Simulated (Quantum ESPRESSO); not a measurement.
## Energy of Cu2Te along an even scaling of the cell

System: Cu2Te (P6/mmm, 6 atoms in the cell).
Method: Kohn-Sham DFT of a periodic cell, LDA, GBRV 1.5 LDA, no spin polarisation (Quantum ESPRESSO 7.5).

The 7 runs differ only in the geometry, by an even scaling of the cell at fixed fractional positions. The structure derives from a Materials Project entry.

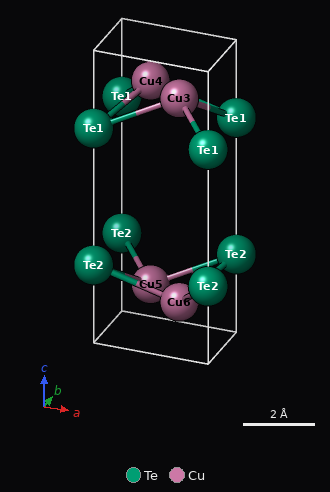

Figure 1. The structure of run 4 (ball-and-stick view of the cell of the calculation, seen slightly off an axis; atoms are numbered from 1 in the order of the input). An atom can appear more than once, as a periodic image.

## Input of run 4
```
&CONTROL
  calculation = 'scf'
  prefix = 'pwscf'
  outdir = './tmp'
  pseudo_dir = './pseudo'
  tprnfor = .true.
  tstress = .true.
  disk_io = 'nowf'
/
&SYSTEM
  ibrav = 0
  nat = 6
  ntyp = 2
  ecutwfc = 56
  ecutrho = 448
  nbnd = 57
  occupations = 'smearing'
  smearing = 'fd'
  degauss = 0.00367493
/
&ELECTRONS
  conv_thr = 1.2d-09
  electron_maxstep = 120
  mixing_beta = 0.5
/
ATOMIC_SPECIES
Te   127.6000 te_lda_v1.uspp.F.UPF
Cu    63.5460 cu_lda_v1.2.uspp.F.UPF
CELL_PARAMETERS angstrom
   4.3040142329    0.0000000000    0.0000000000
  -2.1520071164    3.7273856639    0.0000000000
   0.0000000000    0.0000000000    8.5234770000
ATOMIC_POSITIONS crystal
Te     0.0000000000    0.0000000000    0.7338120000
Te     0.0000000000    0.0000000000    0.2661880000
Cu     0.6666666667    0.3333333333    0.8480460000
Cu     0.3333333333    0.6666666667    0.8480460000
Cu     0.3333333333    0.6666666667    0.1519540000
Cu     0.6666666667    0.3333333333    0.1519540000
K_POINTS automatic
7 7 3 0 0 0
```

Command:
```bash
OMP_NUM_THREADS=1 mpirun -n 2 pw.x -nk 2 -in pw.in > pw.out
```

Run 5 differs from it as follows:
```diff
-   4.3040142329    0.0000000000    0.0000000000
-  -2.1520071164    3.7273856639    0.0000000000
-   0.0000000000    0.0000000000    8.5234770000
+   4.3325184691    0.0000000000    0.0000000000
+  -2.1662592345    3.7520710566    0.0000000000
+   0.0000000000    0.0000000000    8.5799255126
```

## Results, with one run withheld

| run | volume per atom (Å³) | free energy per atom, from the lowest run given (meV) | pressure (GPa) |
| --- | --- | --- | --- |
| 1 | 21.423 | 0.00 | −1.24 |
| 2 | 21.878 | 5.04 | −2.69 |
| 3 | 22.334 | 14.11 | −4.04 |
| 4 | 22.790 | 26.72 | −5.23 |
| 5 | 23.246 | ? | ? |
| 6 | 23.702 | 60.84 | −7.10 |
| 7 | 24.157 | 81.65 | −7.87 |

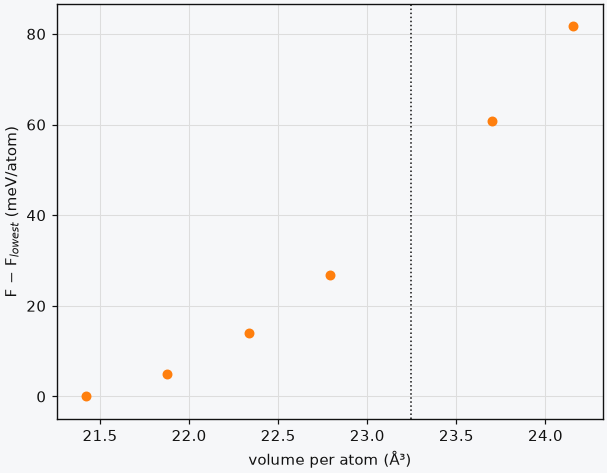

Figure 2. Free energy per atom of the runs given; the dotted line marks run 5.

Fit the runs given and predict run 5.

A cubic polynomial in V^(−2/3) (the Birch–Murnaghan form), fitted to the 6 runs given, misses them by at most 0.01 meV per atom. With x = V^(−2/3) − 0.12481 Å⁻², it reads F = 23.344 − 8039 x + 6.5255e+05 x² + 2.3203e+06 x³ (meV per atom). At run 5 it gives 42.41 meV per atom, and the run itself gives 42.42. The slope of the fit gives a pressure −dF/dV of −6.02 GPa there, and the run prints −6.21 GPa. The two needn't agree exactly: the fit is approximate, and the printed stress carries an error of its own. The fit has no minimum inside this range.

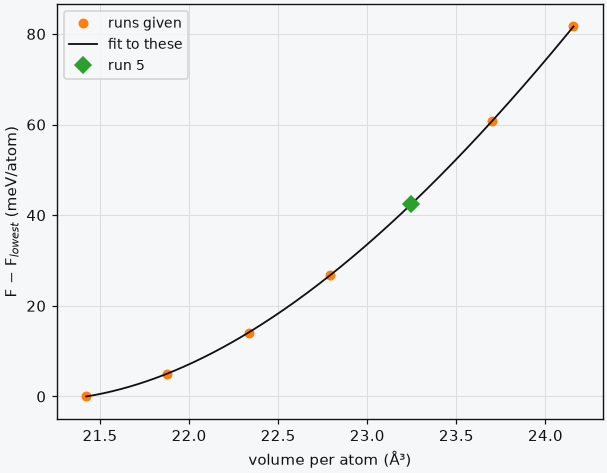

Figure 3. The fit and the withheld run.

## Some lines of the output (run 5)
```
[...]
     total energy              =   -1667.19101290 Ry
     total energy              =   -1667.17741994 Ry
     total energy              =   -1667.18324225 Ry
     total energy              =   -1667.18246599 Ry
     total energy              =   -1667.18276071 Ry
     total energy              =   -1667.18277285 Ry
     total energy              =   -1667.18277330 Ry
     total energy              =   -1667.18277327 Ry
     total energy              =   -1667.18277326 Ry
     the Fermi energy is     7.3864 ev
!    total energy              =   -1667.18277327 Ry
     The total energy is F=E-TS. E is the sum of the following terms:
     Computing stress (Cartesian axis) and pressure
          total   stress  (Ry/bohr**3)                   (kbar)     P=      -62.07
```

Time and hardware: 7 timed runs behind this (LDA single point; inputs of 6 atoms) took 1.8 to 2.2 min of wall time each (median 1.9 min), on 2 MPI ranks of Arm Neoverse V2. The hosts were shared with other jobs.
